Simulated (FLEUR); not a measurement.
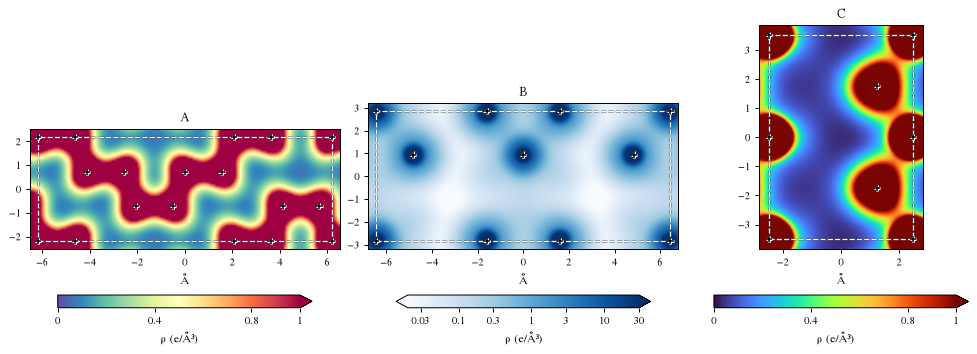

The total electron density of 3 systems, each on a plane through atoms (crosses mark nuclei in the plane).

Level of theory: FLEUR, Kohn-Sham DFT of a periodic cell, PBE, all-electron.

System 1: C, the (110) plane of the conventional cell. Space group P6₃/mmc.

```
C
1.0
     2.52210    0.00000    0.00000
    -1.26105    2.18420    0.00000
     0.00000    0.00000   12.35570
C
12
Direct
  0.66667 0.33333 0.35417
  0.33333 0.66667 0.85417
  0.66667 0.33333 0.14583
  0.33333 0.66667 0.64583
  0.66667 0.33333 0.47917
  0.33333 0.66667 0.97917
  0.66667 0.33333 0.02083
  0.33333 0.66667 0.52083
  0.00000 0.00000 0.81250
  0.00000 0.00000 0.31250
  0.00000 0.00000 0.68750
  0.00000 0.00000 0.18750
```

System 2: MoSe2, the (110) plane of the conventional cell. Space group P6₃/mmc.

System 3: MnS, the (011) plane of the conventional cell. Space group F-43m; a cell that goes back to a database of computed crystals (as listed there, or changed since), not necessarily the ambient phase; spin-polarised.

Question: Match each panel to its system.

Answer: Panel A is system 1, C: the plane holds C. C–C (1.54 Å): ρ is about 1.6 e/Å³ halfway. Panel B is system 2, MoSe2: the plane holds Mo and Se. Mo–Se (2.49 Å): ρ is about 0.56 e/Å³ halfway. Panel C is system 3, MnS: the plane holds Mn and S. Mn–S (2.14 Å): ρ is about 0.77 e/Å³ halfway.

Wall time of the runs: PBE band structure (2 runs, 6 to 12 atoms), 6.4 to 14 min each; PBE single point (2 atoms), 11 min. They ran on one thread of Arm Neoverse V1 or Arm Neoverse V2. Launch command of the longest: `inpgen -f crystal.txt -profile fastHighL; fleur_MPI; fleur_MPI (bands)`. This isn't a like-for-like benchmark. The hosts were shared, so the times are rough.
